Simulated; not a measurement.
```cif
data_structure
_symmetry_space_group_name_H-M 'P 1'
_symmetry_Int_Tables_number 1
_cell_length_a 2.5804
_cell_length_b 2.5804
_cell_length_c 8.4239
_cell_angle_alpha 90.000
_cell_angle_beta 90.000
_cell_angle_gamma 120.000
_cell_volume 48.58
loop_
_atom_site_label
_atom_site_type_symbol
_atom_site_fract_x
_atom_site_fract_y
_atom_site_fract_z
_atom_site_occupancy
Cu1 Cu 0.66667 0.33333 0.75000 1
Cu2 Cu 0.00000 0.00000 0.50000 1
Cu3 Cu 0.33333 0.66667 0.25000 1
Cu4 Cu 0.00000 0.00000 0.00000 1
```

Space group P6₃/mmc; a cell that goes back to a database of computed crystals (as listed there, or changed since), not necessarily the ambient phase; computed pressure about −8 GPa in this cell.

Theory: Kohn-Sham DFT of a periodic cell, r2SCAN, built-in PAW.

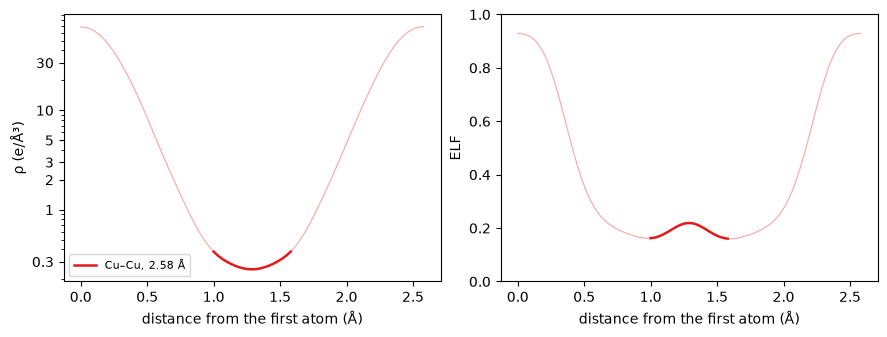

Cu. Valence pseudo-density and ELF along straight lines between neighbouring atoms. Thin, pale parts lie inside the atomic spheres.

Core electrons are frozen (PAW), and the valence fields are smoothed inside the atomic spheres.

Question: What can be read from the curves?

Answer: Cu–Cu (2.58 Å): ρ is about 0.25 e/Å³ halfway; the ELF is about 0.20 at the midpoint: no shared electron pair shows on this line.

A run of the r2SCAN single point behind this (4 atoms in its input) took 12 s on 2 threads of Arm Neoverse V1, with a peak memory of 0.5 GiB. Command: `dft run input.yaml --threads 2 --pin off --max-ram 5632MiB --backend cpu --events-out ev --progress --plain --runs-dir out`. The host was shared, and the program was a development build.
